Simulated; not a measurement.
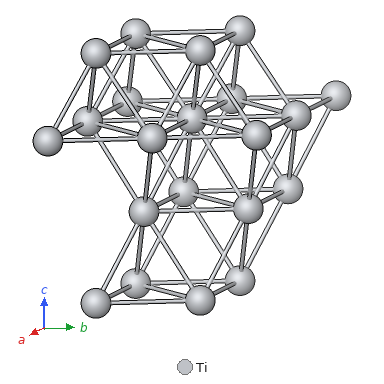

System: H on a slab of content Ti. The picture shows the clean slab (repeated in the plane, vacuum cut away).

Structure:
```
CELL_PARAMETERS angstrom
5.71030 0.00000 0.00000
-2.85510 4.94520 0.00000
0.00000 0.00000 23.99360
ATOMIC_POSITIONS crystal
Ti 0.33333 0.16667 0.35426
Ti 0.33333 0.66667 0.35426
Ti 0.83333 0.16667 0.35426
Ti 0.83333 0.66667 0.35426
Ti 0.66667 0.33333 0.45142
Ti 0.66667 0.83333 0.45142
Ti 0.16667 0.33333 0.45142
Ti 0.16667 0.83333 0.45142
Ti 0.00000 0.50000 0.55029
Ti 0.00000 0.00000 0.55029
Ti 0.50000 0.50000 0.55029
Ti 0.50000 0.00000 0.55029
Ti 0.33333 0.66667 0.64286
Ti 0.33333 0.16667 0.64286
Ti 0.83333 0.66667 0.64286
Ti 0.83333 0.16667 0.64286
```

Computed with an electronic-structure code: adsorption at several starting sites on a slab cut from the named crystal, one adsorbate a surface cell, the lower planes held, the adsorption energy counts from the clean slab and the free, spin-polarised adsorbate, negative where bound, plane waves with PAW datasets, Γ-centred k mesh. Level: PBE with D3(BJ), no spin polarisation.

crystal formula Ti; crystal space group number 225; Miller index h 1; Miller index k 1; Miller index l 1; top plane Ti; bottom plane Ti; planes 4; surface cell (2, 2); slab thickness as cut 6.99 Å; vacuum 17 Å; surface area 28.24 Å²; wave cutoff 420 eV; k mesh 6×6×1; occupations Gaussian; smearing width 0.1 eV; boundary dipole corrected; adsorbate H.

Sites are named by a rule of distances and placed in fractions of the cell vectors a and b; the slab's top layers relax too; key: 1 = top site at (0.33, 0.67); 2 = hollow site at (0.00, 0.00).

Predict the adsorption energy of each starting site.

Among these starts the lowest is no. 2, at −3.445 eV; no. 1 is 1.245 eV higher.

```
starting site  adsorption energy (eV)  height over highest slab atom (Å)  dipole change (e Å)
        no. 1                  -2.200                              1.593                0.003
        no. 2                  -3.445                              1.118                0.024
```

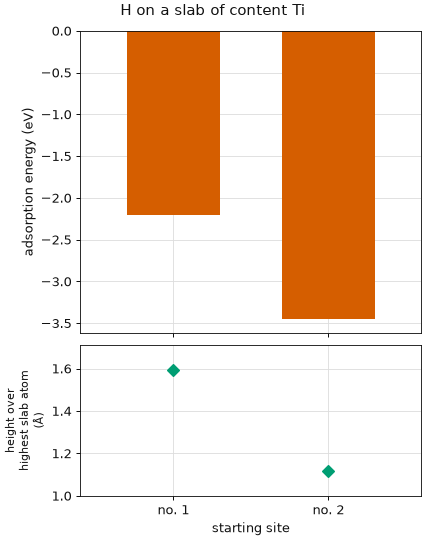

Limits of the calculation: xc potential rough in thin density.

Run times: 3 timed runs behind this (PBE+D3(BJ) relaxation; inputs of 16 to 17 atoms) needed 21 s to 2.6 min of wall time each, on 2 to 4 threads of AMD EPYC 9R45 (Zen 5) or Intel Xeon 6975P-C (Granite Rapids). Launch command of the longest: `dft run input.yaml --threads 2 --pin off --max-ram 5120MiB --backend cpu --events-out ev --progress --plain --runs-dir out`. The hosts were shared, and the program was a development build.
